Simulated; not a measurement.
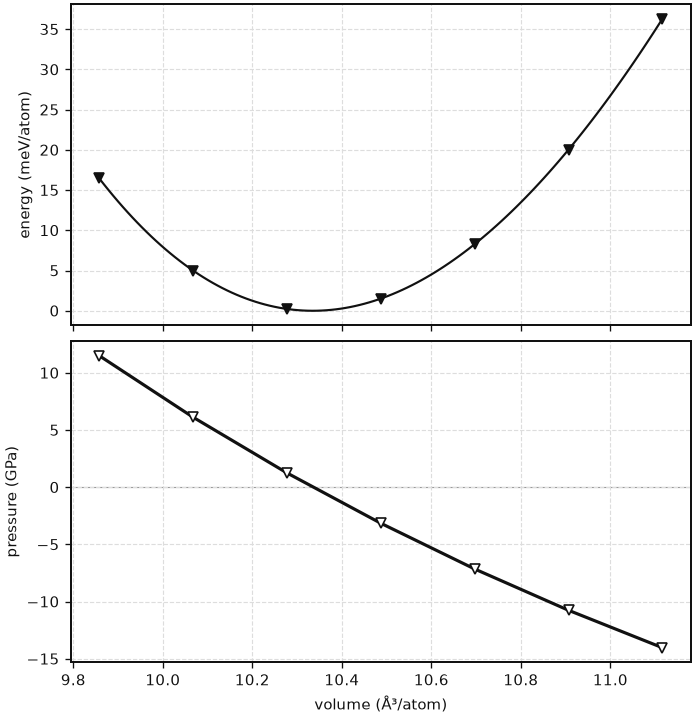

Plotted: energy and pressure against volume for SiC, space group P6_3mc (No. 186).

Starting cell:
```xyz
12
Lattice="3.0950 0.0000 0.0000 -1.5475 2.6803 0.0000 0.0000 0.0000 15.1700" Properties=species:S:1:pos:R:3 pbc="T T T"
Si    1.5475    0.8934    6.9524
Si    0.0000    1.7869   14.5374
Si    1.5475    0.8934   12.0101
Si    0.0000    1.7869    4.4251
Si    0.0000    0.0000    9.4812
Si    0.0000    0.0000    1.8962
C     1.5475    0.8934    5.0562
C     0.0000    1.7869   12.6412
C     1.5475    0.8934   10.1138
C     0.0000    1.7869    2.5288
C     0.0000    0.0000    7.5850
C     0.0000    0.0000    0.0000
```

Calculation: plane-wave DFT, no spin polarisation; energies at scaled volumes of the given cell, shape and fractions fixed, counted from the fit's minimum, third-order Birch-Murnaghan fit. Level: PBEsol.

```tsv
setting	value
k mesh	10×10×2
occupations	Fermi–Dirac
smearing width	0.05 eV
potentials	built-in PAW
wave cutoff	420 eV
density cutoff	1680 eV
```

**How stiff is the solid, and where is its volume at rest?**

A third-order Birch–Murnaghan fit gives V0 = 10.34 Å³/atom, B0 = 222 GPa and B′ = 3.9.

**How does the pressure vary with volume?**

It falls from 11.50 GPa at volume 9.86 Å³/atom to −14.03 GPa at 11.12 Å³/atom, and changes sign near 10.34 Å³/atom.

Limits of the calculation: the atomic fractions, and in a volume scan the shape, are frozen while scaling, which makes layered, chain and framework solids too stiff.

Run time: the PBEsol equation of state behind this (12 atoms in its input) took 98 s of wall time on 2 threads of Intel Xeon at 2.5 GHz (Skylake/Cascade Lake). The host was shared, so the time is rough. The program was a development build.
